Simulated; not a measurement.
# Run report: WS2, geometry relaxation (part 2 of 2)

Continued. System: WS2 (P6₃/mmc, 6 atoms in the cell). Method: DFT PBE, scalar-relativistic, plane waves, PAW, spin-polarised; cutoff 420 eV, 8×8×2 k-mesh, Gaussian smearing of 0.05 eV, collinear spins. The structure derives from an entry of the Crystallography Open Database.

Geometry of the input (Å; fractional positions):
```
3.1800  0.0000  0.0000
-1.5900  2.7540  0.0000
0.0000  0.0000  12.5000
W  0.3333  0.6667  0.2500
W  0.6667  0.3333  0.7500
S  0.3333  0.6667  0.6200
S  0.6667  0.3333  0.1200
S  0.3333  0.6667  0.8800
S  0.6667  0.3333  0.3800
```

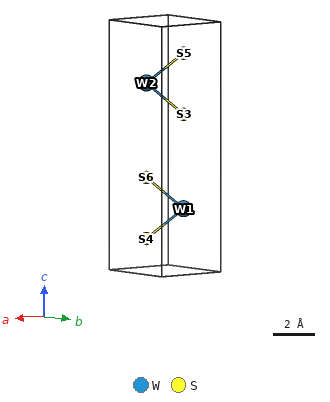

Figure 1. The geometry at step 2 of the log (ball-and-stick view of the cell of the calculation, seen at an oblique angle; atoms are numbered from 1 in the order of the input).

The program's output, continued
```
SCF iter   1: F=—  HF=-24382.807261 eV  |F-HF|=—  |Δ(HF+E_count)|=         —  Δρ=1.63e-3 (↑1.63e-3 ↓1.63e-3)  dr2=1.36e-2  dr2_m=6.71e-8  M=0.000 μB ∫|m|=0.000 μB  β_m=0.30  ethr=2.84e-5  ⟨swp⟩=1.5  Hψ=6739  notcnv=0
preconditioner: auto → Resta (q_TF=auto, 2.410 Å⁻¹)  ε∞=7.1  [insulator: Δε(μ)=1.217 eV  Ē_g=8.605 eV  σ=0.050 eV  W_gap=1.00  n_scr=26 (ndim 8)  ℏωp=21.3 eV  f_vac=0.021  D(μ)=0.00/eV (n_scr^D=0)  ε∞_Penn≈7.1]
spin=Collinear: Resta preconditioning applied to the charge; magnetization (m = ρ↑ − ρ↓) channel mixes plain (no charge-response kernel on spin).
SCF iter   2: F=—  HF=-24382.805240 eV  |F-HF|=—  |Δ(HF+E_count)|=   2.02e-3  Δρ=1.07e-3 (↑1.07e-3 ↓1.07e-3)  dr2=4.66e-3  dr2_m=3.78e-8  M=0.000 μB ∫|m|=0.000 μB  β_m=0.51  ethr=2.62e-5  ⟨swp⟩=1.4  Hψ=1340  notcnv=0
SCF iter   3: F=—  HF=-24382.803957 eV  |F-HF|=—  |Δ(HF+E_count)|=   1.28e-3  Δρ=3.76e-4 (↑3.76e-4 ↓3.76e-4)  dr2=6.10e-4  dr2_m=4.61e-9  M=0.000 μB ∫|m|=0.000 μB  β_m=0.62  ethr=8.97e-6  ⟨swp⟩=2.6  Hψ=2000  notcnv=0
SCF iter   4: F=—  HF=-24382.803798 eV  |F-HF|=—  |Δ(HF+E_count)|=   1.59e-4  Δρ=6.80e-5 (↑6.80e-5 ↓6.80e-5)  dr2=2.77e-5  dr2_m=4.29e-11  M=0.000 μB ∫|m|=0.000 μB  β_m=0.81  ethr=1.17e-6  ⟨swp⟩=2.4  Hψ=1942  notcnv=0
SCF iter   5: F=—  HF=-24382.803806 eV  |F-HF|=—  |Δ(HF+E_count)|=   7.38e-6  Δρ=1.57e-5 (↑1.57e-5 ↓1.57e-5)  dr2=1.86e-6  dr2_m=1.61e-12  M=0.000 μB ∫|m|=0.000 μB  β_m=0.90  ethr=5.33e-8  ⟨swp⟩=2.1  Hψ=1912  notcnv=0
SCF iter   6: F=—  HF=-24382.803806 eV  |F-HF|=—  |Δ(HF+E_count)|=   5.95e-7  Δρ=9.55e-6 (↑9.55e-6 ↓9.54e-6)  dr2=9.85e-7  dr2_m=1.95e-13  M=0.000 μB ∫|m|=0.000 μB  β_m=0.80  ethr=1.15e-9  ⟨swp⟩=12.4  Hψ=5913  notcnv=0
SCF iter   7: F=-24382.803806 eV  HF=-24382.803806 eV  |F-HF|=1.72e-8  |Δ(HF+E_count)|=   3.20e-8  Δρ=2.11e-6 (↑2.11e-6 ↓2.11e-6)  dr2=3.01e-8  dr2_m=3.06e-14  M=0.000 μB ∫|m|=0.000 μB  ethr=1.15e-9  ⟨swp⟩=4.0  Hψ=4166  notcnv=0
the starting moments were not kept: the SCF closed with an absolute magnetisation of 2.7e-7 μB, where they sum to 0.1 μB in size (2 sites). That is at most 0.1 of that sum. Measured as dr2_m measures the in/out step, that magnetisation stands 4.9e-15 eV from none, at or under the dr2_threshold of 6.0e-7 eV: it is no larger than a step whose dr2_m would equal this threshold.
SCF 3 converged in 7 iterations: F = -24382.803806 eV  dr2 = 3.01e-8
relax step   3: F+E_penalty+E_count = -24382.80380625 eV  Δ(F+E_penalty+E_count) = -6.805e-2 eV  max|allowed force component| = 5.442e-2 eV/Å  Δτ_max = 0.0353 Å  P = +1.943 GPa  Ω = 109.470 Å³  energy of the carried Pulay correction = -1.481e-17 eV  fix = [volume]  reactions: volume +1.943 GPa  (7 SCF iters, dr2 threshold 6.00e-7 eV, accepted)
iter 1 solved again at ethr=7.28e-8 eV; its pass at ethr=3.10e-3 eV (dr2=3.79e-5 eV) is discarded
SCF iter   1: F=—  HF=-24382.804128 eV  |F-HF|=—  |Δ(HF+E_count)|=         —  Δρ=9.50e-5 (↑9.50e-5 ↓9.50e-5)  dr2=4.43e-5  dr2_m=5.07e-10  M=0.000 μB ∫|m|=0.000 μB  β_m=0.30  ethr=7.28e-8  ⟨swp⟩=3.0  Hψ=6844  notcnv=0
preconditioner: auto → Resta (q_TF=auto, 2.410 Å⁻¹)  ε∞=7.1  [insulator: Δε(μ)=1.228 eV  Ē_g=8.599 eV  σ=0.050 eV  W_gap=1.00  n_scr=26 (ndim 8)  ℏωp=21.3 eV  f_vac=0.022  D(μ)=0.00/eV (n_scr^D=0)  ε∞_Penn≈7.1]
spin=Collinear: Resta preconditioning applied to the charge; magnetization (m = ρ↑ − ρ↓) channel mixes plain (no charge-response kernel on spin).
SCF iter   2: F=—  HF=-24382.804121 eV  |F-HF|=—  |Δ(HF+E_count)|=   6.53e-6  Δρ=6.37e-5 (↑6.37e-5 ↓6.37e-5)  dr2=1.66e-5  dr2_m=2.81e-10  M=0.000 μB ∫|m|=0.000 μB  β_m=0.54  ethr=7.28e-8  ⟨swp⟩=1.4  Hψ=1349  notcnv=0
SCF iter   3: F=—  HF=-24382.804117 eV  |F-HF|=—  |Δ(HF+E_count)|=   4.63e-6  Δρ=2.04e-5 (↑2.04e-5 ↓2.04e-5)  dr2=1.89e-6  dr2_m=2.89e-11  M=0.000 μB ∫|m|=0.000 μB  β_m=0.63  ethr=3.20e-8  ⟨swp⟩=2.8  Hψ=1998  notcnv=0
SCF iter   4: F=-24382.804116 eV  HF=-24382.804116 eV  |F-HF|=1.19e-8  |Δ(HF+E_count)|=   4.81e-7  Δρ=3.98e-6 (↑3.98e-6 ↓3.98e-6)  dr2=7.08e-8  dr2_m=2.39e-13  M=0.000 μB ∫|m|=0.000 μB  ethr=3.56e-10  ⟨swp⟩=4.0  Hψ=5212  notcnv=0
the starting moments were not kept: the SCF closed with an absolute magnetisation of 7.6e-7 μB, where they sum to 0.1 μB in size (2 sites). That is at most 0.1 of that sum. Measured as dr2_m measures the in/out step, that magnetisation stands 4.3e-14 eV from none, at or under the dr2_threshold of 1.9e-7 eV: it is no larger than a step whose dr2_m would equal this threshold.
SCF 4 converged in 4 iterations: F = -24382.804116 eV  dr2 = 7.08e-8
  greatest PAW one-centre occupation: 1.000 electrons in one spin orbital (limit 2), on the W atom at site 1 (counted from 0), in its partial waves of l = 0
relax step   4: F+E_penalty+E_count = -24382.80411614 eV  Δ(F+E_penalty+E_count) = -3.099e-4 eV  max|allowed force component| = 2.024e-3 eV/Å  Δτ_max = 0.0020 Å  P = +2.154 GPa  Ω = 109.470 Å³  energy of the carried Pulay correction = -8.885e-18 eV  fix = [volume]  reactions: volume +2.154 GPa  (4 SCF iters, dr2 threshold 1.85e-7 eV, accepted)
Initial wavefunctions: pseudopotential atomic-orbital guess (no wavefunctions were taken with the density)
iter 1 solved again at ethr=2.53e-7 eV; its pass at ethr=3.10e-3 eV (dr2=1.32e-4 eV) is discarded
SCF iter   1: F=—  HF=-24382.804102 eV  |F-HF|=—  |Δ(HF+E_count)|=         —  Δρ=1.60e-5 (↑1.60e-5 ↓1.60e-5)  dr2=1.06e-7  dr2_m=2.70e-13  M=0.000 μB ∫|m|=0.000 μB  β_m=0.30  ethr=2.53e-7  ⟨swp⟩=3.0  Hψ=9768  notcnv=0
eigensolver tolerance schedule: the retry pair's looser diagonalisation over-reported the residual by 1245.15 of it (diagonalisation noise at 0.11 of the residual, at the tolerance the schedule requests for it); recorded, not acted on — ethr = c·dr2/N_el stays at c = 1.0e-1
preconditioner: auto → Resta (q_TF=auto, 2.410 Å⁻¹)  ε∞=7.1  [insulator: Δε(μ)=1.227 eV  Ē_g=8.599 eV  σ=0.050 eV  W_gap=1.00  n_scr=26 (ndim 8)  ℏωp=21.3 eV  f_vac=0.022  D(μ)=0.00/eV (n_scr^D=0)  ε∞_Penn≈7.1]
spin=Collinear: Resta preconditioning applied to the charge; magnetization (m = ρ↑ − ρ↓) channel mixes plain (no charge-response kernel on spin).
SCF iter   2: F=—  HF=-24382.804112 eV  |F-HF|=—  |Δ(HF+E_count)|=   1.02e-5  Δρ=1.14e-5 (↑1.14e-5 ↓1.14e-5)  dr2=5.47e-8  dr2_m=1.45e-13  M=0.000 μB ∫|m|=0.000 μB  β_m=0.65  ethr=2.03e-10  ⟨swp⟩=3.2  Hψ=2756  notcnv=0
SCF iter   3: F=—  HF=-24382.804119 eV  |F-HF|=—  |Δ(HF+E_count)|=   7.00e-6  Δρ=9.09e-7 (↑9.08e-7 ↓9.09e-7)  dr2=1.06e-8  dr2_m=1.45e-14  M=0.000 μB ∫|m|=0.000 μB  β_m=0.62  ethr=1.05e-10  ⟨swp⟩=2.0  Hψ=1868  notcnv=0
SCF iter   4: F=—  HF=-24382.804118 eV  |F-HF|=—  |Δ(HF+E_count)|=   6.10e-7  Δρ=9.84e-7 (↑9.84e-7 ↓9.84e-7)  dr2=2.57e-9  dr2_m=4.57e-15  M=0.000 μB ∫|m|=0.000 μB  β_m=0.81  ethr=2.03e-11  ⟨swp⟩=2.0  Hψ=1994  notcnv=0
SCF iter   5: F=—  HF=-24382.804118 eV  |F-HF|=—  |Δ(HF+E_count)|=   4.14e-8  Δρ=2.72e-7 (↑2.72e-7 ↓2.72e-7)  dr2=6.79e-10  dr2_m=7.39e-17  M=0.000 μB ∫|m|=0.000 μB  β_m=0.74  ethr=4.94e-12  ⟨swp⟩=2.0  Hψ=1890  notcnv=0
SCF iter   6: F=-24382.804118 eV  HF=-24382.804118 eV  |F-HF|=4.73e-11  |Δ(HF+E_count)|=  8.33e-10  Δρ=7.87e-8 (↑7.87e-8 ↓7.87e-8)  dr2=2.36e-11  dr2_m=8.68e-17  M=0.000 μB ∫|m|=0.000 μB  ethr=1.04e-12  ⟨swp⟩=4.8  Hψ=4125  notcnv=0
the starting moments were not kept: the SCF closed with an absolute magnetisation of 1.0e-8 μB, where they sum to 0.1 μB in size (2 sites). That is at most 0.1 of that sum. Measured as dr2_m measures the in/out step, that magnetisation stands 7.6e-18 eV from none, at or under the dr2_threshold of 5.4e-10 eV: it is no larger than a step whose dr2_m would equal this threshold.
SCF 5 converged in 6 iterations: F = -24382.804118 eV  dr2 = 2.36e-11
relax step   5: F+E_penalty+E_count = -24382.80411844 eV  Δ(F+E_penalty+E_count) = -2.301e-6 eV  max|allowed force component| = 2.035e-3 eV/Å  Δτ_max = 0.0000 Å  P = +2.155 GPa  Ω = 109.470 Å³  fix = [volume]  reactions: volume +2.155 GPa  stress off target by 6.85e-3 GPa on what of the cell is left free  SCF on the basis re-selected at this cell (its energy is not comparable with the rows above)  (6 SCF iters)
basis re-selected at this cell: Δ(F+E_penalty+E_count) = -2.301e-6 eV, ΔP = +0.001 GPa vs the last step (what re-selecting the basis moved, of the pressure what is left beyond the Pulay correction that the steps carried, after the strain that the cell walked since its last selection, with what the two solves' SCF thresholds leave and, on support functions, any second-order correction that the steps lacked; it is no measure of the basis error at this ecutwfc). This SCF's stress stands 6.85e-3 GPa from its target on what of the cell is left free (relax.cell.stress_tol is 1.50e-1 GPa) and its largest allowed force component is 2.04e-3 eV/Å (relax.f_tol is 1.50e-2 eV/Å): within both
SCF converged after 6 iterations
Magnetization: 0.0000 μB (26.0000 up, 26.0000 down)
Absolute magnetization: 0.0000 μB (∫|ρ↑−ρ↓|, with the PAW one-centre terms)
Spin contamination: 0.0000 ħ² per cell (⟨S²⟩ above its minimum at these occupations)
Per-site moments (μB) at R_I (Å): [(-1.2209802276423269e-9, 0.9954382565530581), (7.493965730179714e-10, 0.9954386350302014), (-1.4438802382648318e-10, 0.9954386350302021), (4.384152570639212e-10, 0.9954382565530581), (-1.4438806932698074e-10, 0.9954386350302014), (4.384152672352757e-10, 0.9954382565530581)]
Free energy (F): -24382.804118 eV
Harris-Foulkes:  -24382.804118 eV  (|F-HF|=4.73e-11)
Internal energy: -24382.804118 eV  (E = F + TS)
E sigma→0 (E₀):  -24382.804118 eV
Fermi energy:    11.805824 eV
--- Per-component energies (eV) ---
  E_band       = -395.818725
  E_kinetic    = 1332.476074
  E_local      = -3667.564541  (includes V_loc(G=0)·N_el)
  E_nonlocal   = 114.675619
  E_hartree    = 1462.450209
  E_xc         = -924.361722
  E_vxc        = -830.147176  (∫ρ·V_xc dr)
  E_paw        = -19526.229955  (= ΣΔE_a)
  E_vpaw       = -270.159017  (= ΣTr[D̂ρ^β])
  E_aug_tail   = -0.000123  (compensation charges beyond the density's cutoff)
  E_ewald      = -3174.249679
  E_smearing   = -0.000000  (= −TS)
  E_closure    = -0.000000  (closes the sum)
  Σ components = -24382.804118   (vs F -24382.804118, Δ=0.00e0)
--- Forces (eV/Å), atoms counted from 1 ---
  atom   1  W      0.00000000    -0.00000000    -0.00000000
  atom   2  W     -0.00000000     0.00000000     0.00000000
  atom   3  S     -0.00000000     0.00000000     0.00203514
  atom   4  S      0.00000000    -0.00000000     0.00200734
  atom   5  S     -0.00000000     0.00000000    -0.00203514
  atom   6  S      0.00000000    -0.00000000    -0.00200734
  max |Σ_I F_I| component: 2.78e-17 eV/Å
--- Stress (GPa, compression-positive) ---
        2.152047      -0.000000       0.000000
        0.000000       2.152047       0.000000
        0.000000       0.000000       2.162328
  P = ⅓ Tr σ = 2.1555 GPa (21.555 kbar)
--- Band table (eV; the first three rows and the last of 40) ---
  k-point 0 ↑: bands = ["-63.3049", "-63.3049", "-27.5925", "-27.5924", "-27.4260", "-27.4260", "-27.4260", "-27.4260", "-4.2697", "-4.0912", "-2.7247", "-2.3835", "3.7798", "4.6633", "7.5640", "7.7931", "7.7931", "7.8038", "7.8038", "9.0170", "9.0170", "9.0570", "9.0570", "9.6068", "10.1021", "11.1949", "13.5331", "13.5331", "13.5419", "13.5419", "13.6040", "13.6040", "13.7463"]
  k-point 1 ↑: bands = ["-63.3049", "-63.3049", "-27.5924", "-27.5924", "-27.4260", "-27.4260", "-27.4260", "-27.4260", "-4.1883", "-4.1883", "-2.5487", "-2.5487", "4.1683", "4.1683", "7.7984", "7.7984", "7.7984", "7.7984", "8.4056", "8.4056", "9.0369", "9.0369", "9.0369", "9.0369", "10.8853", "10.8853", "13.5297", "13.5297", "13.5297", "13.5297", "13.6825", "13.6825", "13.6825"]
  k-point 2 ↑: bands = ["-63.3023", "-63.3023", "-27.5831", "-27.5830", "-27.4780", "-27.4780", "-27.4381", "-27.4381", "-4.0127", "-3.8347", "-2.6173", "-2.2991", "4.0856", "4.9655", "7.1594", "7.1833", "7.1880", "8.0369", "8.0580", "8.1626", "8.6348", "8.6824", "9.0373", "9.8274", "10.0979", "10.7458", "13.0804", "13.3737", "13.3790", "13.4722", "13.5228", "13.5527", "13.9457"]
  k-point 19 ↓: bands = ["-63.2853", "-63.2853", "-27.7126", "-27.7126", "-27.6142", "-27.6142", "-27.5212", "-27.5212", "-1.7617", "-1.7617", "-1.6385", "-1.6385", "4.8976", "4.8976", "4.9624", "4.9624", "6.2695", "6.2695", "6.8552", "6.8552", "7.4020", "7.4020", "8.2928", "8.2928", "10.4391", "10.4391", "12.7738", "12.7738", "13.9590", "13.9590", "14.5009", "14.5009", "15.8972"]
--- Relaxed structure (4 steps of the walk, 4 accepted, 1 SCFs on fresh bases) ---
  F+E_penalty+E_count = -24382.80411844 eV   max|allowed force component| = 2.035e-3 eV/Å   (the final SCF, on the basis selected at the relaxed cell)
  cell:  # Å, volume = 109.4699 Å³
    - [3.169421534535957, 4.983373926817961e-11, 3.0898740475157222e-30]
    - [-1.5847107673111358, 2.7447995641846807, 1.7007478294787726e-19]
    - [8.052033084295956e-33, 7.719554418453387e-19, 12.583576128560614]
  atoms:
    - { symbol: W, position: [0.33333333333333337, 0.6666666666666666, 0.25] }
    - { symbol: W, position: [0.6666666666666666, 0.3333333333333332, 0.7500000000000001] }
    - { symbol: S, position: [0.33333333333333337, 0.6666666666666666, 0.6249776081159222] }
    - { symbol: S, position: [0.6666666666666666, 0.3333333333333332, 0.12497771995932985] }
    - { symbol: S, position: [0.33333333333333337, 0.6666666666666666, 0.8750223918840778] }
    - { symbol: S, position: [0.6666666666666666, 0.3333333333333332, 0.3750222800406702] }
--- Löwdin populations: 6 sites ---
  site symbol       q [e]    m [muB]
     0      W     13.5350    -0.0000
     1      W     13.5350     0.0000
     2      S      6.1149    -0.0000
     3      S      6.1149     0.0000
     4      S      6.1149    -0.0000
     5      S      6.1149     0.0000
  spilling = 0.009043 (of n_electrons = 52.000000)
```

File populations.tsv
```
# site	symbol	l	j	q_up	q_dn
# orbitals = lowdin
# n_electrons = 52.000000
# spilling = 0.009043
0	W	0_5S	-	0.988601	0.988601
0	W	0_6S	-	0.302496	0.302496
0	W	1_5P	-	2.997986	2.997986
0	W	2_5D	-	2.478441	2.478441
1	W	0_5S	-	0.988601	0.988601
1	W	0_6S	-	0.302496	0.302496
1	W	1_5P	-	2.997986	2.997986
1	W	2_5D	-	2.478440	2.478440
2	S	0_3S	-	0.891439	0.891439
2	S	1_3P	-	2.166017	2.166017
3	S	0_3S	-	0.891439	0.891439
3	S	1_3P	-	2.166017	2.166017
4	S	0_3S	-	0.891439	0.891439
4	S	1_3P	-	2.166017	2.166017
5	S	0_3S	-	0.891439	0.891439
5	S	1_3P	-	2.166017	2.166017
```

Trajectory as extended XYZ (Å, eV, eV/Å), 5 frames, from step=1 to step=5
```
6
Lattice="3.1800 0.0000 0.0000 -1.5900 2.7540 0.0000 0.0000 0.0000 12.5000" Properties=species:S:1:pos:R:3:forces:R:3 step=1 energy=-24382.67998 pressure_GPa=-3.68
W     0.0000    1.8360    3.1250    0.0000   0.0000   0.0000
W     1.5900    0.9180    9.3750    0.0000   0.0000   0.0000
S     0.0000    1.8360    7.7500    0.0000   0.0000   1.0571
S     1.5900    0.9180    1.5000    0.0000   0.0000   1.0571
S     0.0000    1.8360   11.0000    0.0000   0.0000  -1.0571
S     1.5900    0.9180    4.7500    0.0000   0.0000  -1.0571
6
Lattice="3.1803 0.0000 0.0000 -1.5902 2.7542 0.0000 0.0000 0.0000 12.4974" Properties=species:S:1:pos:R:3:forces:R:3 step=2 energy=-24382.73576 pressure_GPa=5.81
W     0.0000    1.8362    3.1243    0.0000   0.0000   0.0000
W     1.5902    0.9181    9.3730    0.0000   0.0000   0.0000
S     0.0000    1.8362    7.8439    0.0000   0.0000  -0.8408
S     1.5902    0.9181    1.5952    0.0000   0.0000  -0.8407
S     0.0000    1.8362   10.9022    0.0000   0.0000   0.8408
S     1.5902    0.9181    4.6535    0.0000   0.0000   0.8407
6
Lattice="3.1684 0.0000 0.0000 -1.5842 2.7439 0.0000 0.0000 0.0000 12.5918" Properties=species:S:1:pos:R:3:forces:R:3 step=3 energy=-24382.80381 pressure_GPa=1.94
W     0.0000    1.8293    3.1480    0.0000   0.0000   0.0000
W     1.5842    0.9146    9.4439    0.0000   0.0000   0.0000
S     0.0000    1.8293    7.8676    0.0000   0.0000   0.0544
S     1.5842    0.9146    1.5717    0.0000   0.0000   0.0544
S     0.0000    1.8293   11.0201    0.0000   0.0000  -0.0544
S     1.5842    0.9146    4.7242    0.0000   0.0000  -0.0544
6
Lattice="3.1694 0.0000 0.0000 -1.5847 2.7448 0.0000 0.0000 0.0000 12.5836" Properties=species:S:1:pos:R:3:forces:R:3 step=4 energy=-24382.80412 pressure_GPa=2.15
W     0.0000    1.8299    3.1459    0.0000   0.0000   0.0000
W     1.5847    0.9149    9.4377    0.0000   0.0000   0.0000
S     0.0000    1.8299    7.8645    0.0000   0.0000   0.0020
S     1.5847    0.9149    1.5727    0.0000   0.0000   0.0020
S     0.0000    1.8299   11.0109    0.0000   0.0000  -0.0020
S     1.5847    0.9149    4.7191    0.0000   0.0000  -0.0020
6
Lattice="3.1694 0.0000 0.0000 -1.5847 2.7448 0.0000 0.0000 0.0000 12.5836" Properties=species:S:1:pos:R:3:forces:R:3 step=5 energy=-24382.80412 pressure_GPa=2.16
W     0.0000    1.8299    3.1459    0.0000   0.0000   0.0000
W     1.5847    0.9149    9.4377    0.0000   0.0000   0.0000
S     0.0000    1.8299    7.8645    0.0000   0.0000   0.0020
S     1.5847    0.9149    1.5727    0.0000   0.0000   0.0020
S     0.0000    1.8299   11.0109    0.0000   0.0000  -0.0020
S     1.5847    0.9149    4.7191    0.0000   0.0000  -0.0020
```

Results in brief

- outcome: converged
- space group (tolerance 0.01 Å): P6₃/mmc (194)
- electrons treated: 52
- free energy: −24382.8041 eV
- Fermi energy: 11.806 eV
- gap on the k-point mesh: 1.23 eV
- net moment of the cell: 0.00 μB
- integrated absolute moment: 0.00 μB
- pressure: 2.16 GPa
- final volume: 109.47 Å³
- largest force (length of the vector) at the end: 0.002 eV/Å
- final cell: a = 3.169 Å, b = 3.169 Å, c = 12.584 Å, α = 90.00°, β = 90.00°, γ = 120.00°
- hardware: 4 threads of Arm Neoverse V1, 24 GiB of memory available, shared host
- wall time: 18 s (CPU time 70 s)
- peak memory: 0.48 GiB

Warnings of the run: starting moments were lost or changed. Spin–orbit coupling is left out, which matters for W.
